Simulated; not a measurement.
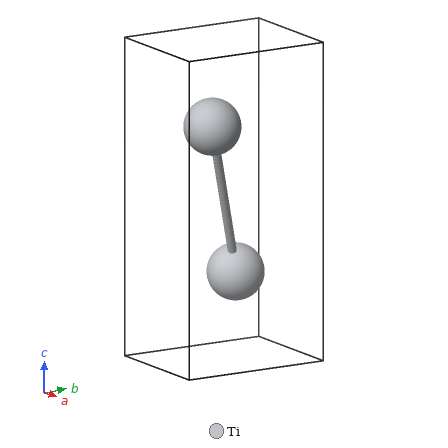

System: Ti, space group P6_3/mmc (No. 194). The picture shows the cell.

Starting cell:
```
CELL_PARAMETERS angstrom
2.90044 0.00000 0.00000
-1.45022 2.51185 0.00000
0.00000 0.00000 4.59099
ATOMIC_POSITIONS crystal
Ti 0.33333 0.66667 0.25000
Ti 0.66667 0.33333 0.75000
```

How it was computed, with an electronic-structure code: one atom of a crystal moved over a plane, all else fixed, by plane-wave density functional theory with PAW datasets, free energies less that of the undisturbed cell. Level: PBEsol, no spin polarisation.

- wave cutoff: 420 eV
- k mesh: 24×24×14
- occupations: Gaussian
- smearing width: 0.15 eV
- k shift: (0, 0, 0) (mesh steps)
- start: relaxed
- moved atom: 1
- direction 1: (0.7071, 0.7071, 0) (Cartesian unit vector)
- direction 2: (0, 0, 1) (Cartesian unit vector)

Predict the map of the energy change over displacement d2 and displacement d1. The grid: displacement d2 −0.2, −0.1, 0, 0.1, 0.2 Å; displacement d1 −0.2, −0.1, 0, 0.1, 0.2 Å.

At the origin the energy is lower than all eight neighbouring grid points, so a minimum lies at or close to the given structure. The energy change is least, 0.0000 eV/cell, at displacement d2 of 0 Å and displacement d1 of 0 Å, and largest, 0.1127 eV/cell, at displacement d2 of −0.2 Å and displacement d1 of −0.2 Å (and at equivalent points). Near the origin the softest direction lies along displacement d1; the curvature across the valley is 2.8 times that along it.

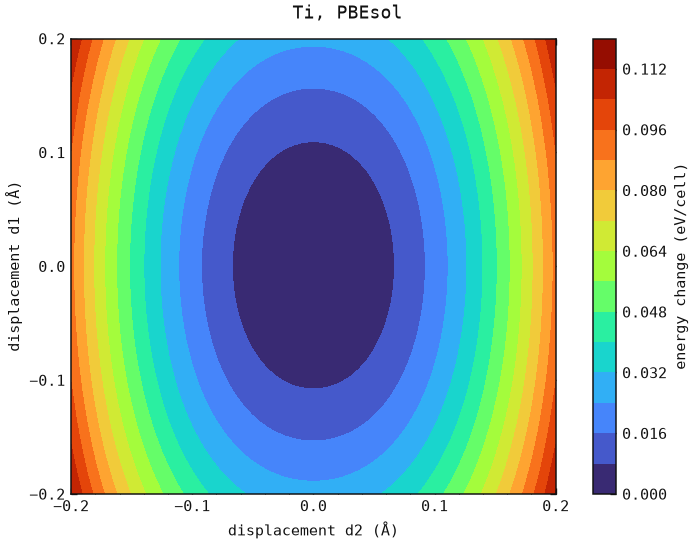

Cost: 15 of the runs behind this (PBEsol single point; inputs of 2 atoms) took 4.4 to 33 s of wall time each (median 22 s), on 1 to 2 threads of AMD EPYC 9R45 (Zen 5) or Intel Xeon 6975P-C (Granite Rapids). Launch command of the longest: `dft run input.yaml --threads 2 --pin off --max-ram 5120MiB --backend cpu --events-out ev --progress --plain --runs-dir out`. The hosts were shared, so the times are rough. The program was a development build.
